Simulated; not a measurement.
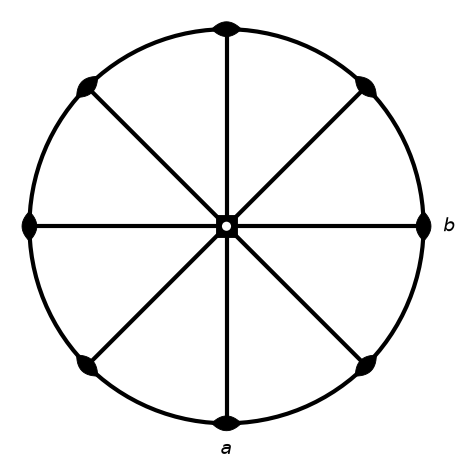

Stereographic projection: heavy lines are mirror planes (a heavy rim: a mirror in the plane of the page); lens, triangle, square and hexagon are 2-, 3-, 4- and 6-fold axes, a lens in an open square is −4, a triangle in an open hexagon −6; thin dashed diameters join the ends of axes that lie in the page; a small open circle marks inversion. The c axis points at the viewer. Computed from the symmetry operations of a computed or model structure of composition ZrO2.

Name the crystal class.

Answer. 4/mmm (D4h), order 16, tetragonal system: one fourfold axis, four twofold axes, five mirror planes, an inversion centre.

Can such a crystal be piezoelectric, pyroelectric or chiral?

Answer. It is centrosymmetric, so neither piezoelectric nor pyroelectric; it is not chiral.

Cost: the PBE single point behind this (18 atoms in its input) took 2.5 s of wall time on 4 threads (processor not recorded). The program was a development build.
